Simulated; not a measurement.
# TaN: single-point calculation

System: TaN (Fm-3m, 2 atoms in the cell).
Method: DFT PBE, scalar-relativistic, plane waves, PAW, no spin polarisation.

The structure derives from an entry of the Crystallography Open Database. Figures and captions count atoms from 1; the log counts them from 0 in places.

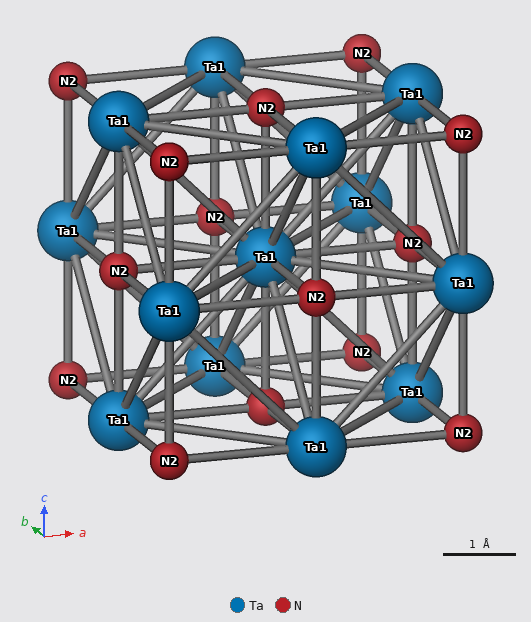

**Figure 1.** The structure as given in the input (ball-and-stick view of the cell 4 times as large as that of the calculation, set on its symmetry axes, seen slightly off an axis; atoms are numbered from 1 in the order of the input). An atom can appear more than once, as a periodic image.

Results in brief:

- outcome: converged
- space group (tolerance 0.01 Å): Fm-3m (225)
- electrons treated: 18
- free energy: −10317.8858 eV
- Fermi energy: 22.367 eV
- gap on the k-point mesh: none (metallic)
- pressure: 14.56 GPa
- largest force (length of the vector): under 0.001 eV/Å
- hardware: 1 thread of Intel Xeon (Granite Rapids), 32 GiB of memory available, shared host
- wall time: 2.8 s
- peak memory: 0.4 GiB

Notes:

Spin–orbit coupling is left out, which matters for Ta. The cell is under a pressure of 14.6 GPa at this level, so it is not at its volume of zero pressure.

Input file:
```yaml
crystal:
  lattice:
    - [0.0, 2.179, 2.179]
    - [2.179, 0.0, 2.179]
    - [2.179, 2.179, 0.0]
  atoms:
    - { symbol: Ta, position: [0.5, 0.5, 0.5] }
    - { symbol: "N", position: [0.0, 0.0, 0.0] }
basis:
  ecutwfc: 420
kpoints:
  mp_grid: { grid: [18, 18, 18] }
hamiltonian:
  xc: pbe
scf:
  occupations: { method: gaussian, width: 0.15 }
output:
  forces: true
  stress: true
  eigenvalues: true
  write_density: true
  write_potential: true
  elf: true
  volumetric_format: npy
```

Launch command:
```bash
dft run input.yaml --threads 1 --pin off --max-ram 2560MiB --backend cpu --events-out ev --progress --plain --runs-dir out
```

The program's output:
```
Engine: dft, x86_64-unknown-linux-gnu
Pseudopotentials: kind: paw
Pseudopotential: Ta, paw, valence charge 13, recommended cutoff 420 eV (normal), Ta.paw
Pseudopotential: N, paw, valence charge 5, recommended cutoff 420 eV (normal), N.paw
Functional definition: PBE
  parameter kappa = 0.804
  parameter beta = 0.06672455060314922
  exchange = pbe_x(kappa = kappa, mu = beta*pi^2/3)
  correlation = pbe_c(beta = beta)
Crystal: 2 atoms, lattice volume = 20.692 Å³
Basis set: ecut = 420 eV, 411 PW (Γ), exchange–correlation on 48×48×48 points (8 copies of the dense FFT grid, shifted against one another)
Bands: 13, of which v1, the nominal top of the filled ones, is band 9 counted from 1 (8 counted from 0)
Symmetry: 48 space group operations
Space group: Fm-3m (ITA 225), of the structure as read, at distance tolerance 2.7e-5 Å
k-points: 195 of 5832
Non-local potential: Ta, projectors of the file, l = 0: 3, l = 1: 2, l = 2: 2, l = 3: 1
Non-local potential: N, projectors of the file, l = 0: 2, l = 1: 2, l = 2: 1
PAW form: soft (Blöchl's): semilocal exchange-correlation on the pseudo side does not see the compensation charge
PAW one-centre angular grid: Ta, 590 points (default); XC on 64 Gauss nodes
PAW one-centre angular grid: N, 110 points (default); XC on 64 Gauss nodes
Initial density: superposition of atomic densities (neutral atoms: chi_scale 0, normalization atom), corrected by the library's trained network
Initial wavefunctions: pseudopotential atomic-orbital guess
Functional: x = pbe(κ = 0.804, μ = 0.2195149727645171), c = pbe(β = 0.06672455060314922)
SCF iter   1: F=—  HF=-10317.886204 eV  |F-HF|=—  |Δ(HF+E_count)|=         —  Δρ=2.18e-3  dr2=8.18e-4  ethr=1.77e-3  ⟨swp⟩=5.3  Hψ=29550  notcnv=0  defer=62
automatic band count: the SCF goes on with 17 bands, as 13 were too few: the levels above may hold too much charge
preconditioner: auto → none  [metal: Δε(μ)=0.021 eV  Ē_g=15.894 eV  σ=0.150 eV  W_gap=0.08  n_scr=8 (ndim 8)  ℏωp=25.8 eV  f_vac=0.000  D(μ)=0.84/eV (n_scr^D=8)  sad-step TF]
SCF iter   2: F=—  HF=-10317.885795 eV  |F-HF|=—  |Δ(HF+E_count)|=   4.09e-4  Δρ=1.36e-3  dr2=3.56e-4  ethr=4.55e-6  ⟨swp⟩=2.0  Hψ=5382  notcnv=0  defer=62
SCF iter   3: F=—  HF=-10317.885843 eV  |F-HF|=—  |Δ(HF+E_count)|=   4.78e-5  Δρ=3.28e-4  dr2=1.57e-5  ethr=1.98e-6  ⟨swp⟩=2.2  Hψ=3779  notcnv=0  defer=62
SCF iter   4: F=—  HF=-10317.885837 eV  |F-HF|=—  |Δ(HF+E_count)|=   5.82e-6  Δρ=1.19e-4  dr2=1.68e-6  ethr=8.71e-8  ⟨swp⟩=1.3  Hψ=3102  notcnv=0  defer=62
iter 5 did not close the SCF: its close was put off for the readings that it lacked (scf_convergence_deferred on its scf_iter line)
SCF iter   5: F=-10317.885837 eV  HF=-10317.885838 eV  |F-HF|=2.32e-8  |Δ(HF+E_count)|=   2.65e-7  Δρ=1.20e-5  dr2=2.96e-8  ethr=9.34e-9  ⟨swp⟩=2.2  Hψ=3530  notcnv=0  defer=62
SCF iter   6: F=-10317.885837 eV  HF=-10317.885837 eV  |F-HF|=1.21e-9  |Δ(HF+E_count)|=   8.71e-9  Δρ=4.51e-6  dr2=2.01e-9  ethr=1.64e-10  ⟨swp⟩=8.8  Hψ=18940  notcnv=0
SCF 1 converged in 6 iterations: F = -10317.885837 eV  dr2 = 2.01e-9
  greatest PAW one-centre occupation: 0.999 electrons in one spin orbital (limit 2), on the Ta atom at site 0 (counted from 0), in its partial waves of l = 0
SCF converged after 6 iterations
Free energy (F): -10317.885837 eV
Harris-Foulkes:  -10317.885837 eV  (|F-HF|=1.21e-9)
Internal energy: -10317.876373 eV  (E = F + TS)
E sigma→0 (E₀):  -10317.881105 eV
Entropy (-TS):   -0.009464 eV (-4.732 meV/atom)
Fermi energy:    22.366985 eV
--- Per-component energies (eV) ---
  E_band       = -33.635113
  E_kinetic    = 503.543831
  E_local      = -564.699682  (includes V_loc(G=0)·N_el)
  E_nonlocal   = 60.442073
  E_hartree    = 191.954628
  E_xc         = -280.879386
  E_vxc        = -283.651007  (∫ρ·V_xc dr)
  E_paw        = -8524.717534  (= ΣΔE_a)
  E_vpaw       = -133.179880  (= ΣTr[D̂ρ^β])
  E_aug_tail   = 0.000245  (compensation charges beyond the density's cutoff)
  E_ewald      = -1703.520548
  E_smearing   = -0.009464  (= −TS)
  E_closure    = 0.000000  (closes the sum)
  Σ components = -10317.885837   (vs F -10317.885837, Δ=0.00e0)
--- Forces (eV/Å), atoms counted from 1 ---
  atom   1  Ta     0.00000000    -0.00000000     0.00000000
  atom   2  N     -0.00000000     0.00000000     0.00000000
  max |Σ_I F_I| component: 3.67e-29 eV/Å
--- Stress (GPa, compression-positive) ---
       14.562341      -0.000000       0.000000
       -0.000000      14.562341       0.000000
        0.000000       0.000000      14.562341
  P = ⅓ Tr σ = 14.5623 GPa (145.623 kbar)
--- Band table (eV; the first three rows and the last of 195) ---
  k-point 0: bands = ["-47.0701", "-13.3110", "-13.3110", "-13.3110", "3.2815", "18.4444", "18.4444", "18.4444", "20.1783", "20.1783", "20.1783", "22.4413", "22.4413", "24.0883", "31.5267", "46.9484", "46.9484"]
  k-point 1: bands = ["-47.0681", "-13.3421", "-13.3137", "-13.3137", "3.3601", "18.0231", "18.1598", "18.1598", "20.3104", "20.3104", "20.3741", "22.7646", "22.7646", "24.3185", "31.7666", "45.6367", "46.3289"]
  k-point 2: bands = ["-47.0625", "-13.4307", "-13.3216", "-13.3216", "3.5890", "17.1283", "17.5391", "17.5391", "20.6231", "20.6231", "20.6880", "23.5774", "23.5774", "24.9265", "32.4451", "43.6243", "44.9256"]
  k-point 194: bands = ["-46.9840", "-13.9163", "-13.8312", "-13.6537", "5.2082", "14.7982", "15.4447", "15.4884", "21.5093", "22.8017", "26.0868", "26.5731", "27.1835", "32.4645", "33.9752", "35.1244", "38.0414"]
```

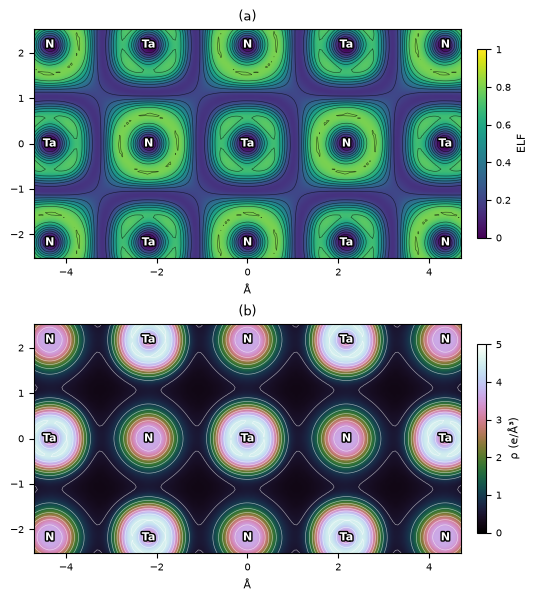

**Figure 2.** (a) ELF; (b) valence electron density on the (001) plane of the conventional cell. Atoms in the plane: Ta and N. Ta–N (2.18 Å): the density is about 0.56 e/Å³ at the midpoint; the ELF is about 0.15 at the midpoint; no shared pair; the contact is polar. Ta–Ta (3.08 Å): ρ at the midpoint is about 0.25 e/Å³; the ELF is about 0.20 at the midpoint; no shared electron pair. Away from the nuclei the density in this plane falls to 0.24 e/Å³ at its lowest. The strong features right at Ta lie inside the PAW spheres (semicore, d or f shells) and say nothing about bonding. The plotted fields are those of the smooth pseudo-waves, so they aren't physical inside the PAW spheres.

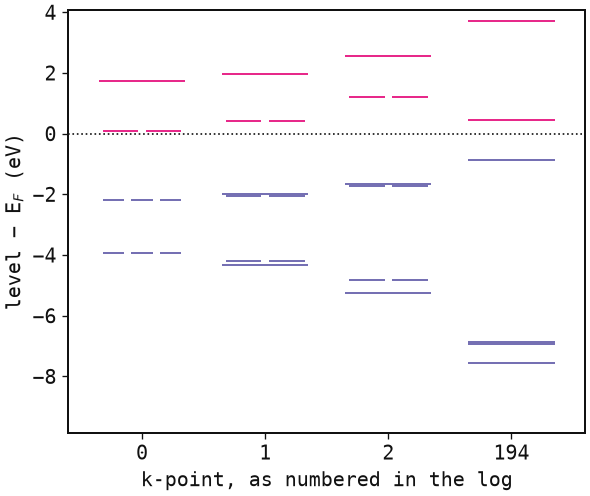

**Figure 3.** Kohn–Sham levels near the Fermi level (dotted) at the few k-points that the log prints; levels within 0.02 eV of each other stand side by side. The system is metallic on the full mesh.
